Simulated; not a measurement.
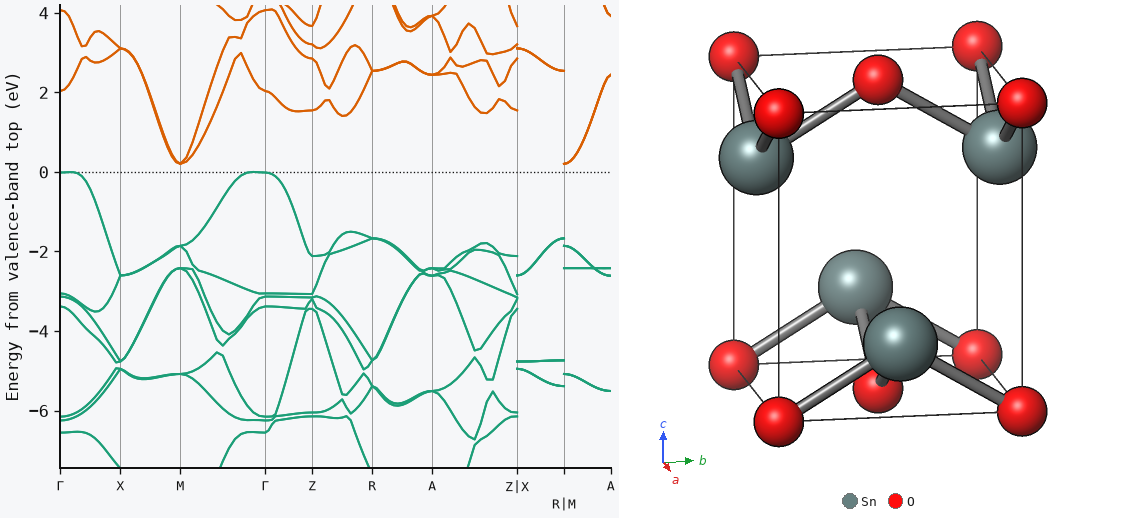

Band structure, beside the structure. Energies are counted from the top of the valence band.

The input:

```yaml
crystal:
  lattice:
    - [3.81369522, 0.0, 0.0]
    - [0.0, 3.81369522, 0.0]
    - [0.0, 0.0, 4.8869133]
  atoms:
    - { symbol: Sn, position: [0.5, 0.0, 0.76462614] }
    - { symbol: Sn, position: [0.0, 0.5, 0.23537386] }
    - { symbol: O, position: [0.0, 0.0, 0.0] }
    - { symbol: O, position: [0.5, 0.5, 0.0] }
hamiltonian:
  xc: lda
  pseudopotentials: { kind: paw_fr }
magnetization:
  noncollinear: true
  spin_orbit: true
kpoints:
  mp_grid: { grid: [5, 5, 5] }
  band_path:
    path:
      - [[0.0, 0.0, 0.0], [0.0, 0.5, 0.0], [0.5, 0.5, 0.0], [0.0, 0.0, 0.0], [0.0, 0.0, 0.5], [0.0, 0.5, 0.5], [0.5, 0.5, 0.5], [0.0, 0.0, 0.5]]
      - [[0.0, 0.5, 0.0], [0.0, 0.5, 0.5]]
      - [[0.5, 0.5, 0.0], [0.5, 0.5, 0.5]]
    npoints: 14
scf:
  occupations: { method: fermi_dirac, width: 0.05 }
  n_extra_bands: 10
output:
  forces: true
  stress: true
  eigenvalues: true
  fatbands: true
```

System: SnO, space group P4/nmm (No. 129), 4 atoms in the cell.

Computed with an electronic-structure code: LDA, built-in PAW, spin-orbit coupling, no magnetisation, 5×5×5 k mesh, 420 eV cutoff, Fermi-Dirac smearing of 0.05 eV.

Q: What does the band structure say about the gap?

A: The bands leave a gap. The gap along this path is 0.20 eV and indirect, from the valence-band top between M and Γ to the conduction-band bottom at M; the smallest direct gap is 1.97 eV, between Γ and Z. At Γ the top valence band lies only 0.01 eV lower.

Q: How much do the top valence band and the lowest conduction band disperse along the path?

A: The top valence band spans 2.6 eV and the lowest conduction band 2.9 eV.

The PAW data sets were made with another functional. LDA, GGA and most meta-GGA functionals understate gaps. The cell is at −3 GPa in this functional. The usual form of SnO is litharge (tetragonal).

The LDA band structure with spin-orbit coupling behind this (4 atoms in its input) took 34 s on 2 threads of Intel Xeon Platinum 8488C (Sapphire Rapids), with a peak memory of 0.74 GiB. Command: `dft run input.yaml --threads 2 --pin off --max-ram 5632MiB --backend cpu --events-out ev --progress --plain --runs-dir out`. The host was shared, so the time is rough. The program was a development build.
